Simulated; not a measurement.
The coordinates of a crystal:

Space group Ibca (No. 73). a = 6.647 Å, b = 6.813 Å, c = 6.813 Å, α = 90.00°, β = 90.00°, γ = 90.00°
```tsv
atom	site	symmetry	x	y	z
Si	16f	1	0.1007	0.1007	0.1007
```

### What would you see if this were drawn?

The element is silicon. It belongs to space group Ibca (No. 73) and has a body-centred orthorhombic lattice. The cell holds 16 atoms. Si bonds to four Si in a distorted tetrahedral arrangement at 2.36 to 2.45 Å. The bonds build a three-dimensional framework.

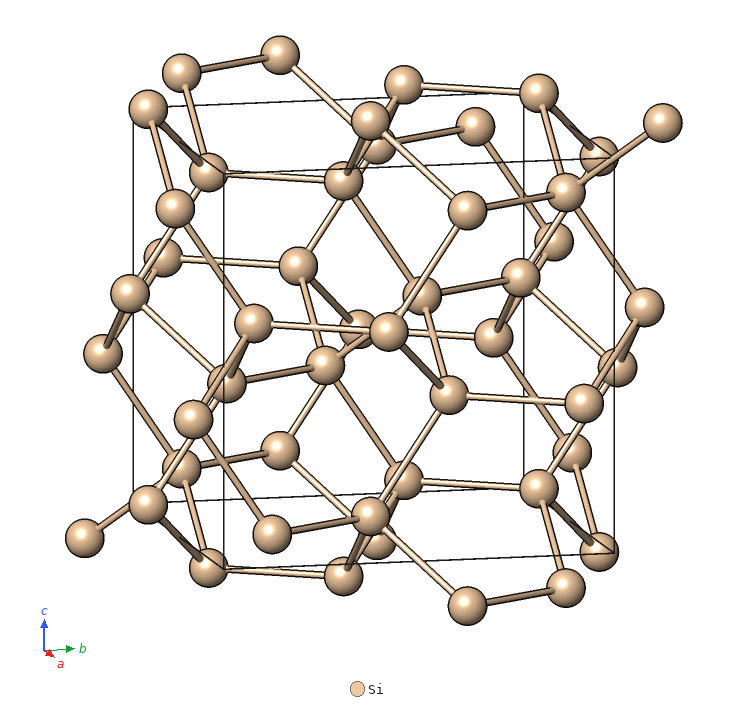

The figure gives a ball-and-stick picture of the atoms, viewed slightly off an axis. One conventional unit cell is framed, with atoms on its boundary repeated. The bonded neighbours beyond the faces are included.

Provenance: a structure as deposited in the Crystallography Open Database. The cell was then strained or its atoms displaced on purpose. It went into a calculation with the program.

At this level of theory the run's own cell isn't at rest (stretched, at -5 GPa), so its distances can differ from those at equilibrium, the more so the softer the solid.

Cost: the r2SCAN single point behind this (8 atoms in its input) took 56 s of wall time on 2 threads of AMD EPYC 7R43 (Zen 3), with a peak memory of 1 GiB. Command: `dft run input.yaml --threads 2 --pin off --max-ram 5120MiB --backend cpu --events-out ev --progress --plain --runs-dir out`. The host was shared, so the time is rough. The program was a development build.
